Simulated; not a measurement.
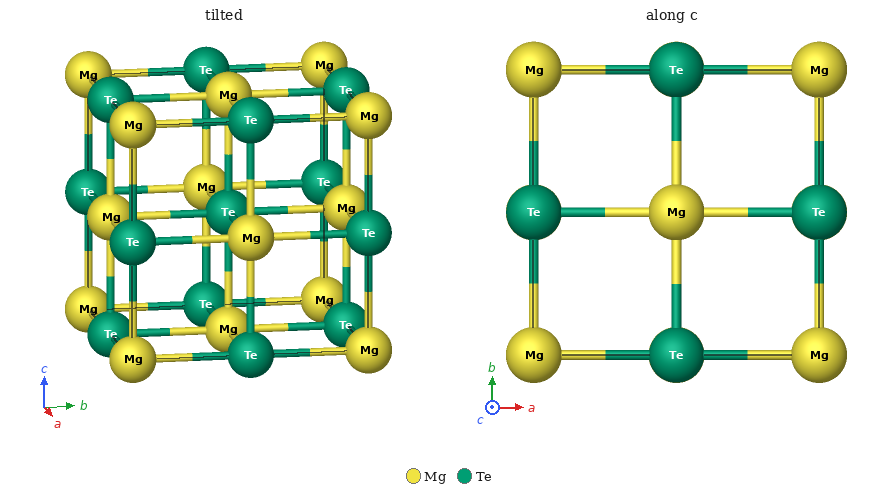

A ball-and-stick rendering, viewed slightly off an axis and along the c axis. The conventional unit cell is drawn as a box.

MgTe, rock salt (NaCl type), space group Fm-3m (No. 225), a = 5.975 Å, b = 5.975 Å, c = 5.975 Å, α = 90.00°, β = 90.00°, γ = 90.00°. The structure comes from a structure listed in the Materials Project. Earlier steps of the study may have refined or changed the cell and positions. It went into a calculation with the program.

This one geometry was computed with an electronic-structure code (DFT, plane waves, PAW) at three levels of theory: r2SCAN, PBE with spin-orbit coupling and PBE.

Q: How does the band gap change with the level of theory?

A: PBE with spin-orbit coupling: a gap of 0.17 eV, indirect; PBE: a gap of 0.44 eV, indirect; r2SCAN: a gap of 0.99 eV, indirect.

Q: Collect the results in a table.

A:
| level | cutoff (eV) | k-mesh of the run's cell | gap (eV) | pressure (GPa) |
| --- | --- | --- | --- | --- |
| r2SCAN | 500 | 10×10×10 | 0.99 | -0.6 |
| PBE with spin-orbit coupling | 420 | 10×10×10 | 0.17 | 0.0 |
| PBE | 420 | 10×10×10 | 0.44 | 0.0 |

Gaps are taken on the k-mesh, the band path or extra points of each run.

Wall-clock times with 2 atoms in the input: PBE single point with spin-orbit coupling, 13 s; PBE single point, 15 s; r2SCAN single point, 16 s. They ran on one thread of Intel Xeon 6975P-C (Granite Rapids). This isn't a like-for-like benchmark. The hosts were shared with other jobs. The program was a development build.
